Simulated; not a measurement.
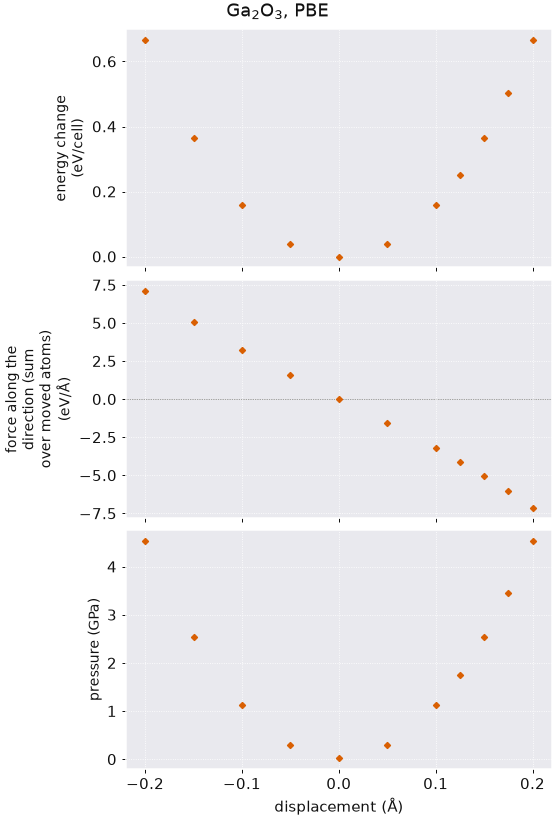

The picture above shows the energy change, force along the direction (sum over moved atoms) and pressure against displacement for Ga₂O₃, space group R-3c (No. 167).

The given structure:
```xyz
10
Lattice="2.5287 1.4600 4.5410 -2.5287 1.4600 4.5410 0.0000 -2.9199 4.5410" Properties=species:S:1:pos:R:3 pbc="T T T"
Ga    0.0000    0.0000    4.8480
Ga    0.0000    0.0000    1.9635
Ga    0.0000    0.0000    8.7751
Ga    0.0000    0.0000   11.6596
O    -0.9954    1.4600    7.9468
O    -0.7666   -1.5921    7.9468
O     1.7621    0.1321    7.9468
O     0.9954   -1.4600    5.6763
O     0.7666    1.5921    5.6763
O    -1.7621   -0.1321    5.6763
```

How it was computed, with an electronic-structure code: all atoms of one element of a crystal moved along a line, all else fixed, by plane-wave density functional theory with PAW datasets, free energies less that of the undisturbed cell, pressure positive in compression; scalar-relativistic. Level: PBE, no spin polarisation.

```csv
setting,value
wave cutoff,420 eV
k mesh,6×6×6
occupations,Gaussian
smearing width,0.05 eV
k shift,"(0, 0, 0) (mesh steps)"
start,relaxed
moved element,Ga
direction,"(0.5774, 0.5774, 0.5774) (Cartesian unit vector)"
```

The points at displacement −0.15, −0.05, 0.1 and 0.2 follow from computed ones by symmetry.

Question: Is the starting structure at a minimum along this coordinate?

Answer: Yes: the energy rises on both sides of the starting structure, which is therefore a minimum along this path.

Question: How does the force along the direction (sum over moved atoms) vary with displacement?

Answer: It falls from 7.1 eV/Å at displacement −0.200 Å to −7.1 eV/Å at 0.200 Å, and changes sign near 0.000 Å.

Question: Read off the course of the pressure.

Answer: It goes from 4.529 GPa at displacement −0.200 Å to 4.529 GPa at 0.200 Å, not monotonically, with a low of 0.026 GPa at 0.000 Å.

Question: What does the calculation give for the harmonic force constant k (E = k x²/2 near the start)?

Answer: 31.1 eV/Å².

Timing: 7 of the runs behind this (PBE single point; inputs of 10 atoms) took 6.6 to 59 s of wall time each (median 52 s), on 2 threads of Arm Neoverse V2 or Intel Xeon at 2.5 GHz (Skylake/Cascade Lake). Launch command: `dft run input.yaml --threads 2 --pin off --max-ram 5120MiB --backend cpu --events-out ev --progress --plain --runs-dir out`. The hosts were shared with other jobs. The program was a development build.
